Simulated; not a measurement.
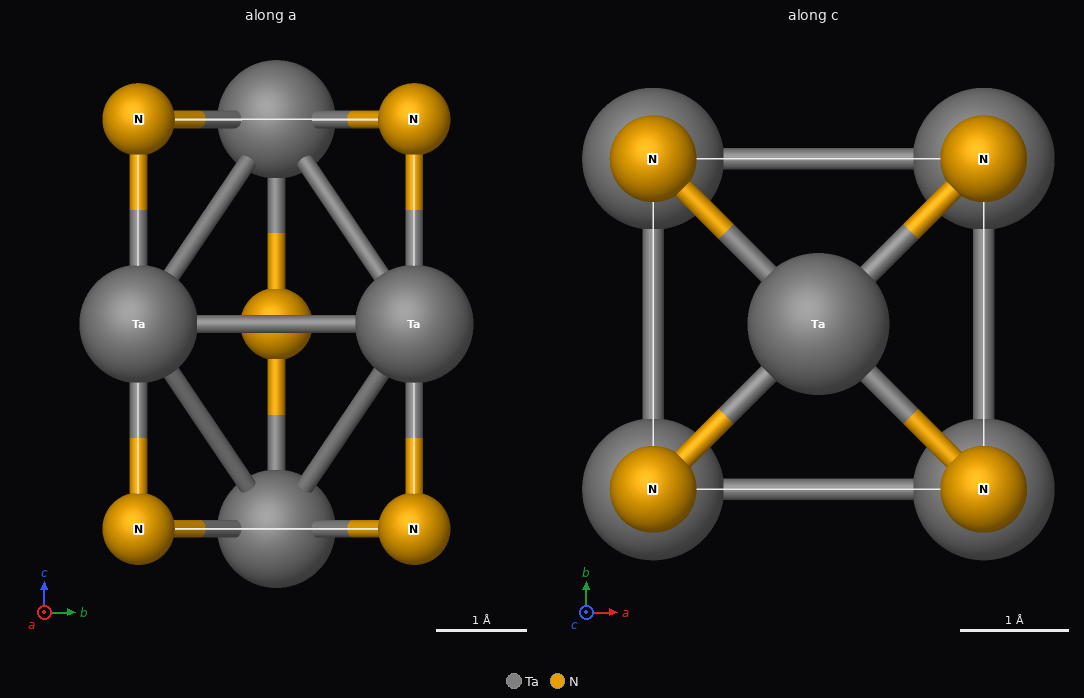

The image is a ball-and-stick drawing of a crystal, viewed along the a axis and along the c axis. Atoms at the boundary of the conventional unit cell (the box) are drawn once for each face, edge or corner they touch.

TaN, space group I4/mmm (No. 139), a = 3.08 Å, b = 3.08 Å, c = 4.58 Å, α = 90.00°, β = 90.00°, γ = 90.00°.

Electronic-structure method: DFT PBE, scalar-relativistic, plane waves, PAW. Parameters: a 420 eV plane-wave basis, k-points about 0.14 Å⁻¹ apart, Gaussian smearing of 0.15 eV, no spin polarisation.

> What does the calculation say: metal or gapped?

No gap: in this calculation bands cross the Fermi level.

> Under what pressure is the structure?

The computed pressure is -0.7 GPa (stretched: it would shrink). The stress isn't hydrostatic: its largest component is 14.9 GPa in size.

It goes back to a structure as deposited in the Crystallography Open Database. The cell was then strained or its atoms displaced on purpose. A calculation with the program used it as input.

Cost: the PBE single point behind this (2 atoms in its input) took 9.8 s on one thread of Intel Xeon Platinum 8259CL (Skylake/Cascade Lake), with a peak memory of 0.47 GiB. The host was shared, and the program was a development build.
